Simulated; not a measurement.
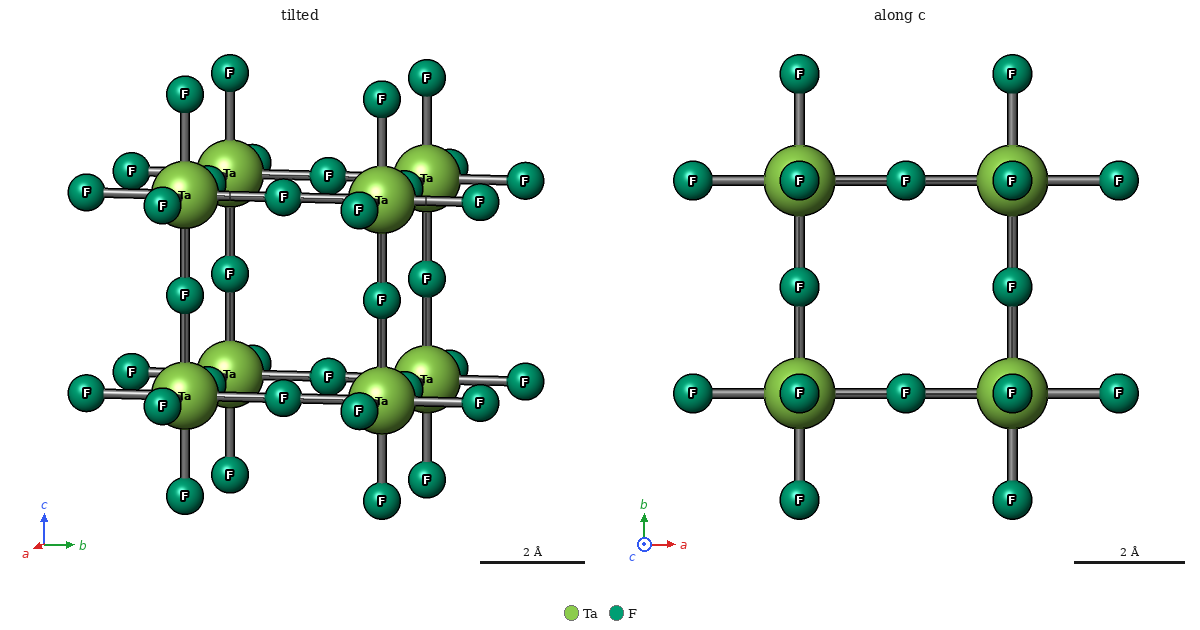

This ball-and-stick model is shown slightly off an axis and along the c axis. Atoms at the boundary of the conventional unit cell (the box) are drawn once for each face, edge or corner they touch. Some neighbours outside the box are added. Cell: a = 3.901 Å, b = 3.901 Å, c = 3.901 Å, α = 90.00°, β = 90.00°, γ = 90.00°.

- This is TaF$_{3}$.
- The symmetry is that of Pm-3m (No. 221), on a primitive cubic lattice.
- Type of structure: ReO₃ type.
- One cell contains 1 Ta, 3 F, 4 atoms in all.
- The neighbours of Ta are six F in an octahedral arrangement at about 2.0 Å. The neighbours of F are two Ta in a linear arrangement at about 2.0 Å.
- The bonds build a three-dimensional framework.

The model was built from a structure as deposited in the Crystallography Open Database. Earlier steps of the study may have refined or changed the cell and positions. It went into a calculation with the program.

At this level of theory the cell isn't at rest (compressed, at 26 GPa), so its distances can differ from those at equilibrium, the more so the softer the solid.

Time and hardware: the PBE single point behind this (4 atoms in its input) needed 0.74 s of wall time on one thread (processor not recorded). Launch command: `dft run input.yaml --threads 1 --pin off --max-ram 1331MiB --backend cpu --events-out ev --progress --plain --runs-dir out`. The program was a development build.
